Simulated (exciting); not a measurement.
**A series of single points on AlCu3**

System: AlCu3 (4 atoms in the cell).
Method: Kohn-Sham DFT of a periodic cell, PBEsol, all-electron LAPW+lo, shipped species files, no spin polarisation (exciting sodium).

The 7 runs differ only in the geometry, by an even scaling of the cell at fixed fractional positions. The structure derives from a Materials Project entry.

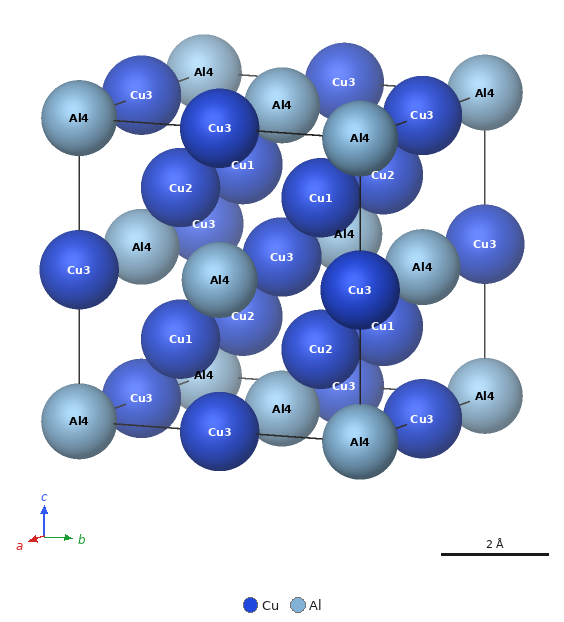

Figure 1. The structure of run 4 (spheres-only view of the cell 4 times as large as that of the calculation, set on its symmetry axes, seen slightly off an axis; atoms are numbered from 1 in the order of the input). An atom can appear more than once, as a periodic image.

**Input of run 4**
```
<input>
  <title>AlCu3</title>
  <structure speciespath="./" tshift="false">
    <crystal scale="1">
      <basevect>0.000000000000 5.457549812230 5.457549812230</basevect>
      <basevect>5.457549812230 0.000000000000 5.457549812230</basevect>
      <basevect>5.457549812230 5.457549812230 0.000000000000</basevect>
    </crystal>
    <species speciesfile="Cu.xml" rmt="2">
      <atom coord="0.750000000000 0.750000000000 0.750000000000"/>
      <atom coord="0.250000000000 0.250000000000 0.250000000000"/>
      <atom coord="0.500000000000 0.500000000000 0.500000000000"/>
    </species>
    <species speciesfile="Al.xml" rmt="2">
      <atom coord="0.000000000000 0.000000000000 0.000000000000"/>
    </species>
  </structure>
  <groundstate do="fromscratch" ngridk="8 8 8" rgkmax="9" gmaxvr="14" lmaxapw="10" lmaxmat="10" lmaxvr="8" xctype="GGA_PBE_SOL" stype="Fermi Dirac" swidth="0.00183747" nempty="26" ValenceRelativity="iora*" epsengy="1e-05" epspot="1e-05" maxscl="60" tforce="true" outputlevel="normal"/>
</input>
```

Command:
```bash
OMP_NUM_THREADS=1 exciting_smp
```

Lattice vectors (Å) and fractional positions of run 4:
```
   0.000000    2.888011    2.888011
   2.888011    0.000000    2.888011
   2.888011    2.888011    0.000000
Cu  0.750000  0.750000  0.750000
Cu  0.250000  0.250000  0.250000
Cu  0.500000  0.500000  0.500000
Al  0.000000  0.000000  0.000000
```

Run 6 has the same physical settings and fractional positions; its lattice vectors (Å) are:
```
   0.000000    2.926015    2.926015
   2.926015    0.000000    2.926015
   2.926015    2.926015    0.000000
```

**Results, with one run withheld**

```csv
run,volume per atom (Å³),"free energy per atom, from the lowest run given (meV)"
1,11.321,19.53
2,11.562,7.49
3,11.803,1.40
4,12.044,0.00
5,12.285,3.07
6,12.526,?
7,12.767,21.28
```

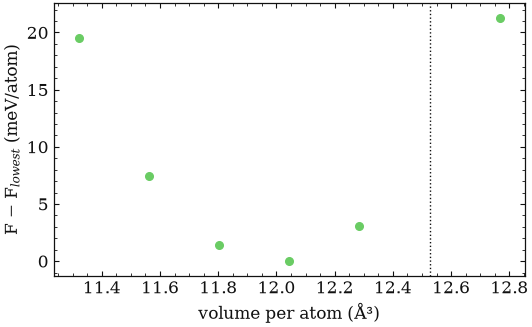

Figure 2. Free energy per atom of the runs given; the dotted line marks run 6.

Estimate the energy of run 6 from the others.

A cubic polynomial in V^(−2/3) (the Birch–Murnaghan form), fitted to the 6 runs given, misses them by at most 0.13 meV per atom. With x = V^(−2/3) − 0.19134 Å⁻², it reads F = −0.072297 + 323.08 x + 3.5202e+05 x² + 1.5293e+05 x³ (meV per atom). At run 6 it gives 10.37 meV per atom, and the run itself gives 10.22. The fit has its minimum at 11.991 Å³ per atom, where V d²F/dV² gives 152 GPa: the bulk modulus at this level, since symmetry fixes the shape and the positions.

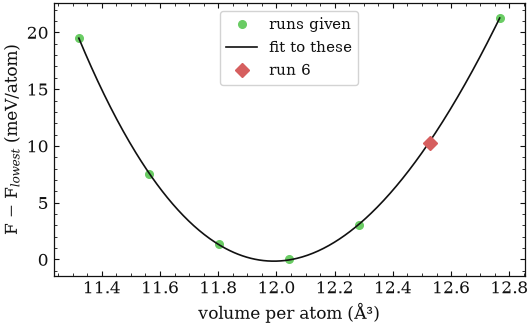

Figure 3. The fit and the withheld run.

**Some lines of the output (run 6)**
```
[...]
 Fermi energy                               :         0.30039202
 DOS at Fermi energy (states/Ha/cell)       :         8.96197290
 Absolute change in total energy   (target) :  0.118401E-04  ( 0.100000E-04)
 Total energy                               :     -5203.45497979
 DOS at Fermi energy (states/Ha/cell)       :         8.96197809
 Absolute change in total energy   (target) :  0.138735E-04  ( 0.100000E-04)
 Total energy                               :     -5203.45498427
 DOS at Fermi energy (states/Ha/cell)       :         8.96197978
 Absolute change in total energy   (target) :  0.447743E-05  ( 0.100000E-04)
 Total energy                               :     -5203.45498282
 DOS at Fermi energy (states/Ha/cell)       :         8.96197882
 Absolute change in total energy   (target) :  0.144735E-05  ( 0.100000E-04)
 Total energy                               :     -5203.45498288
 DOS at Fermi energy (states/Ha/cell)       :         8.96197883
```

Wall times with 4 atoms in the input: PBEsol equation of state (6 runs), 2.9 to 3.7 min each; PBEsol single point, 3.2 min. They ran on one thread of Intel Xeon 6975P-C (Granite Rapids). Each time covers all that its run computed. The hosts were shared, so the times are rough.
